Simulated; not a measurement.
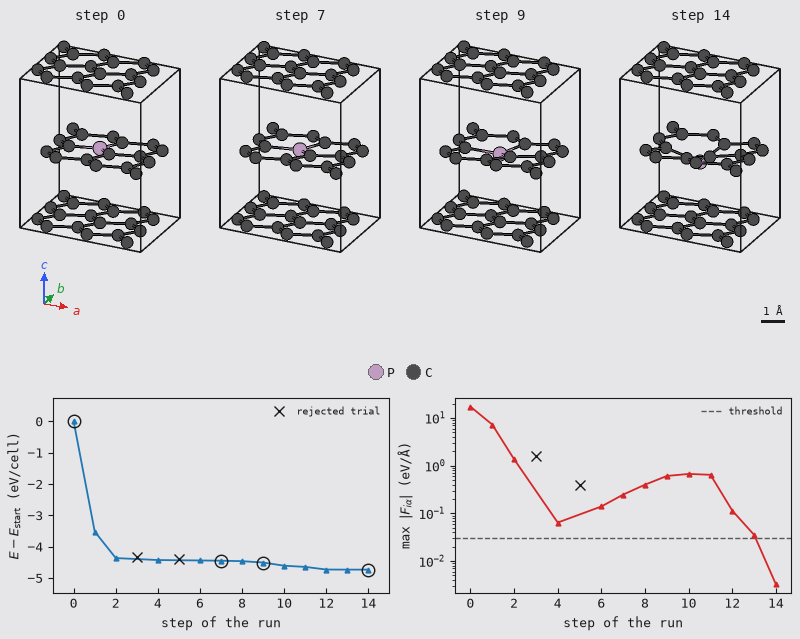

Frames of a relaxation of a defect cell of composition PC35 (cell charge +1), marked on the history of the run. The picture is a ball-and-stick view of the cell of the calculation (origin shifted), seen slightly off an axis.

Method: DFT, PBE, plane-wave PAW, default files, scalar-relativistic. Set-up: plane-wave cutoff 420 eV; k-point mesh 3 × 3 × 3; occupations fermi dirac; smearing width 0.01 eV; no spin polarisation; atoms relaxed in a fixed cell; force threshold 0.03 eV/Å; at most 40 steps.

> Describe the path.

The atom that moves furthest is the P atom (0.63 Å along −c). By element the largest moves are P 0.63 Å, C 0.17 Å. The lattice vectors keep their values. Some distances before and after: C–P 1.426 → 1.666 Å, C–C 1.426 → 1.396 Å. Among the angles between lasting bonds that change: C–P–C 119.9° → 109.0°, C–C–C 119.9° → 127.5°, C–C–C 119.9° → 115.1°. Over 12 accepted moves (14 points after the start) the energy falls by 4.729 eV per cell of the calculation. The largest force component goes from 17 to 0.0032 eV/Å. The line search rejected the trial steps at points 3, 5 of the run, counted from 0. The run took 5.5 min on 1 thread of AMD EPYC 7R43 64-Core Processor (Zen 3), with other jobs on the host, peak memory 0.79 GiB. From step 0 to 7: C atoms move most (0.18 Å), energy −4.445 eV per cell of the calculation. From step 7 to 9: the P atom moves most (0.19 Å), energy −57.3 meV per cell of the calculation. From step 9 to 14: the P atom moves most (0.37 Å), energy −0.227 eV per cell of the calculation.

Limits of the set-up: the periodic images lie only 6.8 Å apart, so the values are limited by the cell's size; the cell is charged, on a uniform background, and energies carry no finite-size correction.
